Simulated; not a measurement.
System: wurtzite AlP, space group P6_3mc, 4 atoms in the cell.

```xyz
4
Lattice="3.8635 0.0000 0.0000 -1.9317 3.3459 0.0000 0.0000 0.0000 6.3414" Properties=species:S:1:pos:R:3 pbc="T T T"
P     1.9317    1.1153    5.5483
P     0.0000    2.2306    2.3776
Al    1.9317    1.1153    3.1712
Al    0.0000    2.2306    0.0004
```

r2SCAN, built-in PAW, no spin polarisation, no spin-orbit coupling, 8×8×4 k mesh, 500 eV cutoff, Fermi-Dirac smearing of 0.05 eV.

Predict the main features of the band structure and density of states. The path is Γ–M–K–Γ–A–L–H–A|L–M|K–H.

The bands leave a gap. The gap along this path is 2.29 eV and indirect, from the valence-band top at Γ to the conduction-band bottom at M; the smallest direct gap is 2.92 eV, at Γ. Two bands meet at the valence-band top at Γ: it is doubly degenerate (spin aside). The next level lies only 0.12 eV lower. The top valence band spans 2.6 eV and the lowest conduction band 2.1 eV. The direct gaps are 4.28 eV at A, 4.40 eV at L and 2.92 eV at Γ.

The PAW data sets were made with another functional. LDA, GGA and most meta-GGA functionals understate gaps. The usual form of AlP is zincblende.

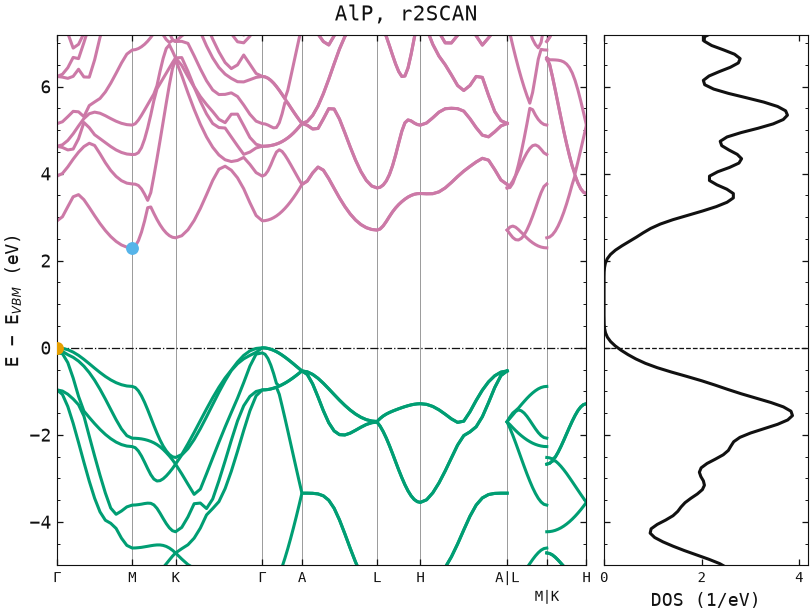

Band structure and density of states. Energies are counted from the top of the valence band. The DOS curve is built from the levels of the k mesh with Gaussians 0.55 eV wide, which also blur the band edges; ripples of that width can come from the mesh.

Time and hardware: a run of the r2SCAN band structure behind this (4 atoms in its input) took 14 s (wall time) on one thread of Intel Xeon at 2.3 GHz, with a peak memory of 0.55 GiB. Launch command: `dft run input.yaml --threads 1 --pin off --max-ram 3584MiB --backend cpu --events-out ev --progress --plain --runs-dir out`. The host was shared, so the time is rough. The program was a development build.
